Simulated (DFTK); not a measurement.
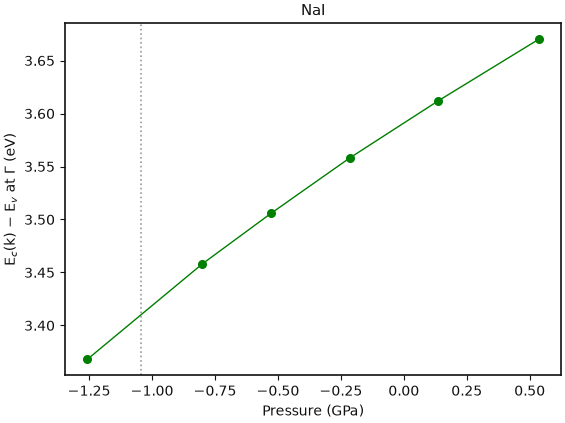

Lowest conduction level at Γ, counted from the valence-band top at Γ. One run is left out (dotted line).

System: rocksalt NaI, space group Fm-3m (No. 225), 2 atoms in the primitive cell. The cell is scaled uniformly. Computed with DFTK 0.8.2: PBEsol, dojo.nc.sr.pbesol.v0_4_1.standard.upf (PBEsol), no spin polarisation, no spin-orbit coupling, 7×7×7 k mesh, 1197 eV cutoff.

```
pressure  Γ (eV)  volume (Å³/atom)
−1.3 GPa    3.37             35.93
−0.8 GPa    3.46             34.58
−0.5 GPa    3.51             33.90
−0.2 GPa    3.56             33.22
 0.1 GPa    3.61             32.54
 0.5 GPa    3.67             31.87
```

Estimate the values at −1.0 GPa.

A fit through the other points gives 3.41 eV at Γ (a straight line). The run itself gives 3.41 eV, within 0.01 eV of the estimate.

What is the pressure coefficient?

A straight line through the points has a slope of +168 at Γ (meV per GPa).

Spin-orbit coupling is left out, which matters for I. LDA, GGA and most meta-GGA functionals understate gaps.

Cost: 7 timed runs behind this (PBEsol single point; inputs of 2 atoms) took 43 to 53 s of wall time each (median 44 s), on one thread of Intel Xeon 6975P-C (Granite Rapids). Launch command: `julia --threads=1 run.jl`. The hosts were shared, so the times are rough.
